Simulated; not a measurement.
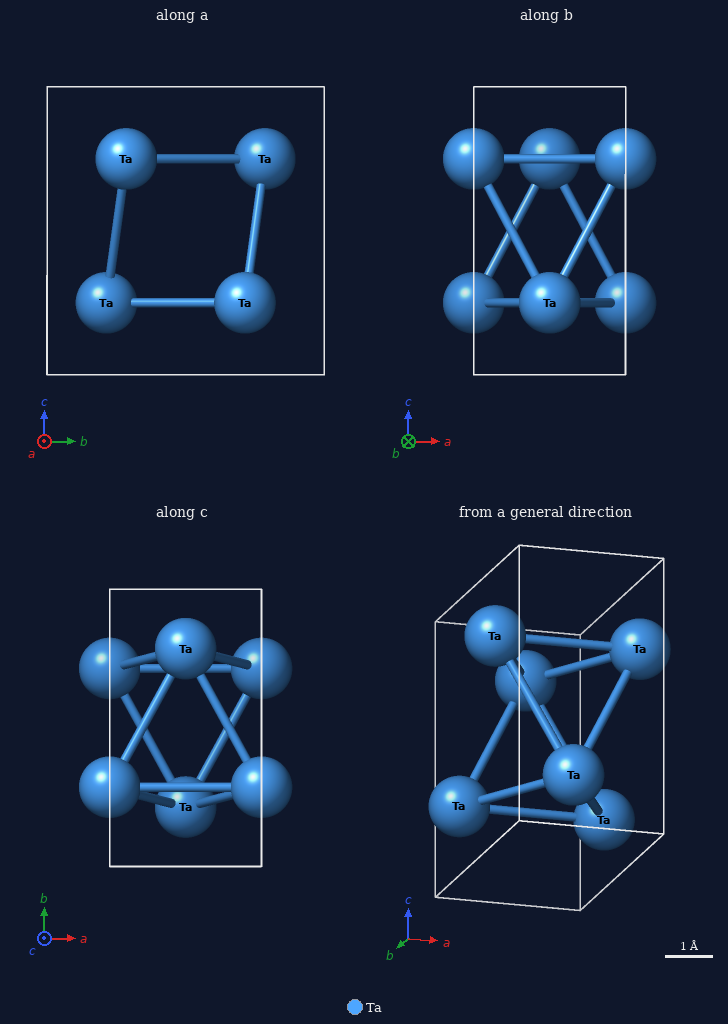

The image is a ball-and-stick drawing of a crystal, viewed along the a axis, along the b axis, along the c axis and from a general direction. The lines enclose the conventional unit cell; boundary atoms appear with their images.

Cell parameters: a = 3.258 Å, b = 5.948 Å, c = 6.177 Å, α = 90.00°, β = 90.00°, γ = 90.00°.

How many atoms are there in one cell?

4 (tantalum), counting shared atoms by their share.

Give the crystal system and centring.

Base-centred orthorhombic.

Which space group does it belong to?

Cmcm (No. 63), with Ta on 4c.

What kind of network do the bonds form?

The bonds build a three-dimensional framework.

The initial geometry was a structure listed in the Materials Project, with elements exchanged, so it need not be a known form of the compound. The cell was then strained or its atoms displaced on purpose. It went into a calculation with the program.

At this level of theory the cell isn't at rest (stretched, at -36 GPa), so its distances can differ from those at equilibrium, the more so the softer the solid.

The PBEsol single point behind this (2 atoms in its input) took 12 s of wall time on one thread (processor not recorded). Command: `dft run input.yaml --threads 1 --pin off --max-ram 1331MiB --backend cpu --events-out ev --progress --plain --runs-dir out`. The program was a development build.
